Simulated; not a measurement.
## Single-point calculation of Ge

The run: single-point calculation of Ge (2 atoms in the cell). Method and program: DFT r2SCAN, scalar-relativistic, plane waves, PAW, no spin polarisation.

The structure derives from a Materials Project entry. It belongs to a series of runs on one base structure; here: strain +0.0400 x Voigt [0, 1, 0, 0, 0, 0], atoms carried along.

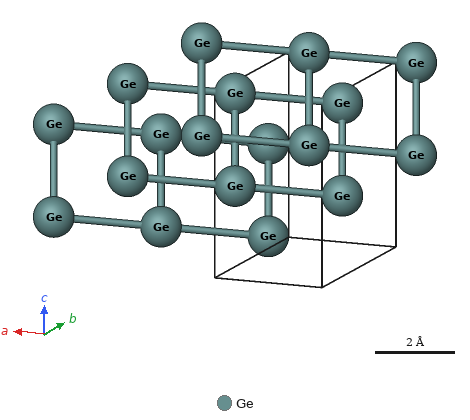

The input geometry (ball-and-stick view of the reduced cell, repeated 3 × 2 × 1, seen at an oblique angle). An atom can appear more than once, as a periodic image.

Input file:
```yaml
crystal:
  lattice:
    - [1.397592124, -2.6272632312, 0.0]
    - [1.397592124, 2.6272632312, 0.0]
    - [0.0, 0.0, 5.2992283745]
  atoms:
    - { symbol: Ge, position: [0.5002627511, 0.4997372489, 0.25] }
    - { symbol: Ge, position: [0.4997372489, 0.5002627511, 0.75] }
basis:
  ecutwfc: 500
kpoints:
  mp_grid: { grid: [24, 24, 12] }
hamiltonian:
  xc: r2scan
scf:
  occupations: { method: gaussian, width: 0.15 }
output:
  forces: true
  stress: true
  eigenvalues: true
  write_density: true
  write_potential: true
  elf: true
  volumetric_format: npy
```

Hardware: 1 thread of AMD EPYC (Zen 5), 32 GiB of memory available, shared host.

Launched with:
```bash
dft run input.yaml --threads 1 --pin off --max-ram 2560MiB --backend cpu --events-out ev --progress --plain --runs-dir out
```

Output:
```
Engine: dft, x86_64-unknown-linux-gnu
Pseudopotentials: kind: paw
Pseudopotential: Ge, paw, valence charge 14, recommended cutoff 500 eV (meta_gga), Ge.paw
Functional definition: r2SCAN
  parameter k0 = 0.174
  parameter k1 = 0.065
  parameter a1 = 4.9479
  exchange = r2scan_x(k0 = k0, k1 = k1, a1 = a1)
  correlation = r2scan_c
Crystal: 2 atoms, lattice volume = 38.916 Å³
Basis set: ecut = 500 eV, 975 PW (Γ), exchange–correlation on 96×96×160 points (64 copies of the dense FFT grid, shifted against one another)
Bands: 18, of which v1, the nominal top of the filled ones, is band 14 counted from 1 (13 counted from 0)
Symmetry: 8 space group operations
Space group: Cmcm (ITA 63), of the structure as read, at distance tolerance 3.4e-5 Å
k-points: 1099 of 6912
Non-local potential: Ge, projectors of the file, l = 0: 2, l = 1: 2, l = 2: 3, l = 3: 1
PAW form: soft (Blöchl's): semilocal exchange-correlation on the pseudo side does not see the compensation charge
PAW frozen core: Ge, regenerated for the run's functional (the file was generated under x = pbe(κ = 0.804, μ = 0.2195149727645171), c = pbe(β = 0.06672455060314922))
PAW one-centre angular grid: Ge, 590 points (default); XC on 160 Gauss nodes
Initial density: superposition of atomic densities (neutral atoms: chi_scale 0, normalization atom), corrected by the library's trained network
Initial wavefunctions: pseudopotential atomic-orbital guess
Functional: x = r2scan, c = r2scan; τ floored in thin density (d = 2e-4 eV/Å³)
SCF iter   1: F=—  HF=-8604.990341 eV  |F-HF|=—  |Δ(HF+E_count)|=         —  Δρ=6.67e-3  dr2=5.67e-3  dr2_τ=1.19e-3  ethr=1.77e-3  ⟨swp⟩=5.1  Hψ=81320  notcnv=0
preconditioner: auto → Kerker (q_TF=auto, 2.583 Å⁻¹)  [metal: Δε(μ)=0.001 eV  Ē_g=24.285 eV  σ=0.150 eV  W_gap=0.00  n_scr=10 (ndim 8)  ℏωp=31.5 eV  f_vac=0.000  D(μ)=0.91/eV (n_scr^D=2)]
SCF iter   2: F=—  HF=-8605.011042 eV  |F-HF|=—  |Δ(HF+E_count)|=   2.07e-2  Δρ=2.24e-3  dr2=9.22e-4  dr2_τ=2.27e-5  ethr=2.02e-5  ⟨swp⟩=2.0  Hψ=47577  notcnv=0  defer=204
SCF iter   3: F=—  HF=-8605.011393 eV  |F-HF|=—  |Δ(HF+E_count)|=   3.51e-4  Δρ=1.50e-3  dr2=4.78e-4  dr2_τ=5.82e-6  ethr=3.29e-6  ⟨swp⟩=1.0  Hψ=19513  notcnv=0  defer=204
SCF iter   4: F=—  HF=-8605.011583 eV  |F-HF|=—  |Δ(HF+E_count)|=   1.91e-4  Δρ=2.11e-4  dr2=2.11e-5  dr2_τ=1.57e-7  ethr=1.71e-6  ⟨swp⟩=2.0  Hψ=23918  notcnv=0  defer=204
SCF iter   5: F=—  HF=-8605.011592 eV  |F-HF|=—  |Δ(HF+E_count)|=   8.81e-6  Δρ=5.75e-5  dr2=1.60e-6  dr2_τ=9.97e-9  ethr=7.54e-8  ⟨swp⟩=2.0  Hψ=23933  notcnv=0  defer=204
SCF iter   6: F=-8605.011593 eV  HF=-8605.011593 eV  |F-HF|=2.90e-9  |Δ(HF+E_count)|=   6.43e-7  Δρ=9.60e-6  dr2=3.25e-8  dr2_τ=2.20e-10  ethr=3.57e-10  ⟨swp⟩=6.4  Hψ=114724  notcnv=0
SCF 1 converged in 6 iterations: F = -8605.011593 eV  dr2 = 3.25e-8
  greatest PAW one-centre occupation: 0.998 electrons in one spin orbital (limit 2), on the Ge atom at site 1 (counted from 0), in its partial waves of l = 2
```

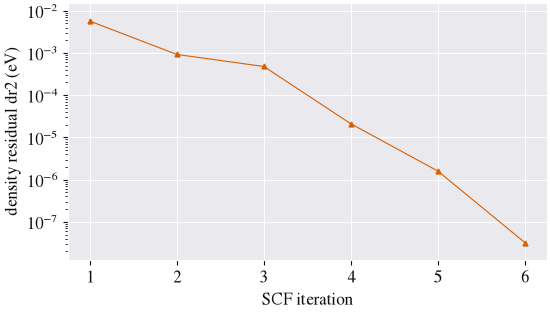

Convergence of the self-consistent field: density residual dr2 against the SCF iteration. The residual falls at every step.

```
SCF converged after 6 iterations
Free energy (F): -8605.011593 eV
Harris-Foulkes:  -8605.011593 eV  (|F-HF|=2.90e-9)
Internal energy: -8605.001472 eV  (E = F + TS)
E sigma→0 (E₀):  -8605.006532 eV
Entropy (-TS):   -0.010121 eV (-5.061 meV/atom)
Fermi energy:    10.379982 eV
--- Per-component energies (eV) ---
  E_band       = -259.716073
  E_kinetic    = 219.739782
  E_local      = -4369.863407  (includes V_loc(G=0)·N_el)
  E_nonlocal   = 834.971453
  E_hartree    = 1912.291514
  E_xc         = -137.635298
  E_vxc        = -135.343753  (∫ρ·V_xc dr)
  E_paw        = -4063.109976  (= ΣΔE_a)
  E_vpaw       = -641.608653  (= ΣTr[D̂ρ^β])
  E_aug_tail   = 0.000029  (compensation charges beyond the density's cutoff)
  E_vtau       = 7.810782  (kinetic-family band-sum trace: ∫τ·v_τ [+ j·A + Jᵃ·Aᵃ] dr)
  E_ewald      = -2999.224036
  E_core_change = -2.171532  (= ΣΔE_core)
  E_smearing   = -0.010121  (= −TS)
  E_closure    = 0.000000  (closes the sum)
  Σ components = -8605.011593   (vs F -8605.011593, Δ=0.00e0)
--- Forces (eV/Å), atoms counted from 1 ---
  atom   1  Ge     0.00000000     0.00101574     0.00000000
  atom   2  Ge     0.00000000    -0.00101574     0.00000000
  max |Σ_I F_I| component: 2.17e-19 eV/Å
--- Stress (GPa, compression-positive) ---
       -2.521302       0.000000       0.000000
        0.000000      -4.510019       0.000000
        0.000000       0.000000      -0.540870
  P = ⅓ Tr σ = -2.5241 GPa (-25.241 kbar)
--- Band table (eV; the first three rows and the last of 1099) ---
  k-point 0: bands = ["-15.0862", "-15.0062", "-14.9941", "-14.9466", "-14.9354", "-14.9206", "-14.8957", "-14.8402", "-14.8333", "-14.8119", "-3.1950", "1.0677", "4.3959", "17.4430", "18.0714", "19.2507", "20.7533", "21.1690"]
  k-point 1: bands = ["-15.0820", "-15.0060", "-14.9943", "-14.9464", "-14.9356", "-14.9192", "-14.8943", "-14.8443", "-14.8348", "-14.8134", "-3.1573", "0.8477", "4.6949", "17.3617", "17.4804", "19.2883", "20.6534", "21.7447"]
  k-point 2: bands = ["-15.0698", "-15.0051", "-14.9950", "-14.9459", "-14.9362", "-14.9148", "-14.8901", "-14.8564", "-14.8392", "-14.8176", "-3.0443", "0.3425", "5.4372", "15.9882", "17.5919", "19.4004", "20.3814", "22.1969"]
  k-point 1098: bands = ["-15.0308", "-15.0308", "-14.9295", "-14.9295", "-14.8793", "-14.8793", "-14.8634", "-14.8634", "-14.8584", "-14.8584", "2.4134", "2.4134", "5.7818", "5.7818", "13.8093", "13.8093", "17.0741", "17.0741"]
```

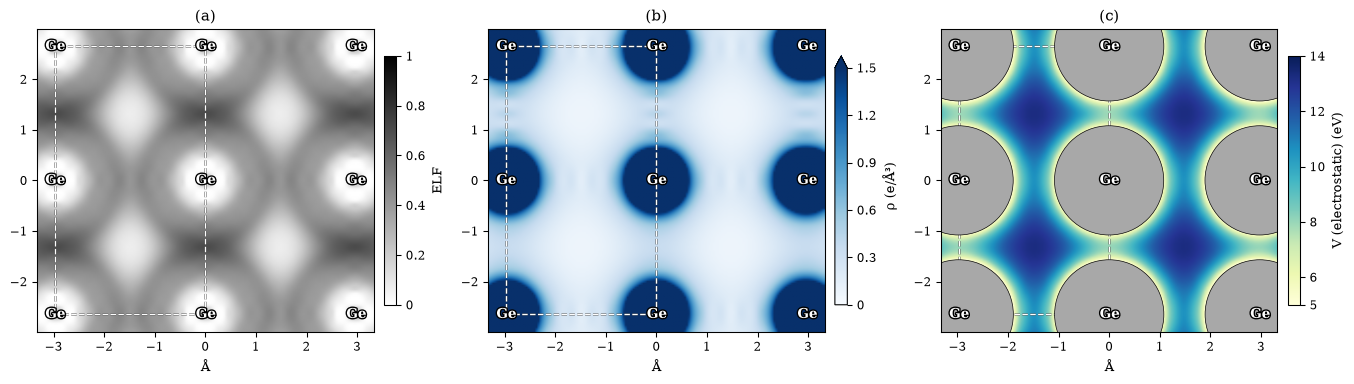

(a) ELF; (b) valence charge density (pseudo); (c) electrostatic potential (local pseudopotential plus Hartree) felt by an electron on the (010) plane of the calculation cell. Grey discs, where drawn, cover atomic cores. Atoms in the plane: Ge. Ge–Ge (2.65 Å): ρ at the midpoint is about 0.44 e/Å³, with its minimum of 0.31 e/Å³ about 1.2 Å from Ge; the ELF peaks at about 0.70 between the atoms. Away from the nuclei the density in this plane falls to 0.07 e/Å³ at its lowest. Outside the cores the potential energy rises away from the atoms and is highest about 2.0 Å from the nearest atoms; outside the discs it spans about 8 eV, and its zero is arbitrary. The plotted fields are those of the smooth pseudo-waves, so they aren't physical inside the PAW spheres.

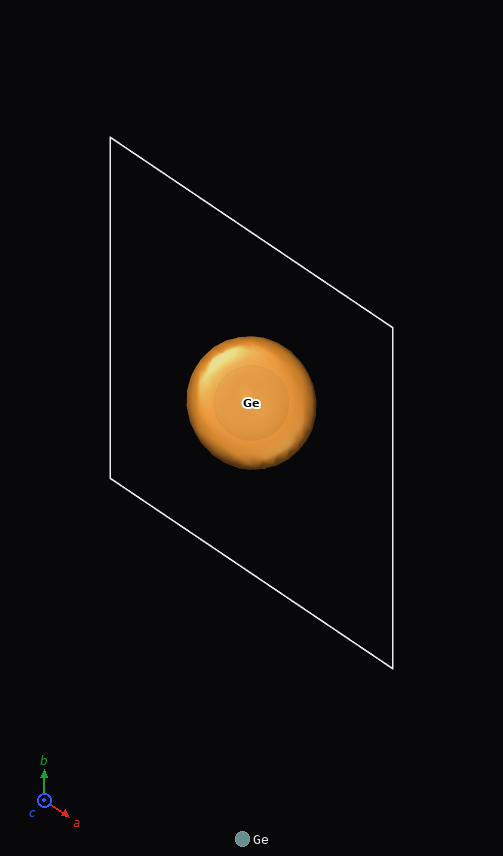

Isosurface of the ELF at 0.55 (orange), seen along the c axis. Core shells and regions of very low density are left out. Sticks mark near contacts. The outline is the calculation cell. The ELF exceeds this value in two regions between bonded Ge–Ge atoms (shared pairs), counted in one cell of 2 atoms. Profiles from the grid: Ge–Ge (2.65 Å): the ELF peaks at about 0.70 between the atoms. Ge–Ge (2.80 Å): the ELF is about 0.50 at the midpoint, which marks nearly free electrons, as in a simple metal.

Summary:

| quantity | value |
| --- | --- |
| outcome | converged |
| space group (tolerance 0.01 Å) | Cmmm (65) |
| electrons treated | 28 |
| free energy | −8605.0116 eV |
| Fermi energy | 10.380 eV |
| gap on the k-point mesh | none (metallic) |
| pressure | −2.52 GPa |
| largest force (length of the vector) | 0.001 eV/Å |
| wall time | 27 s |
| peak memory | 1.1 GiB |
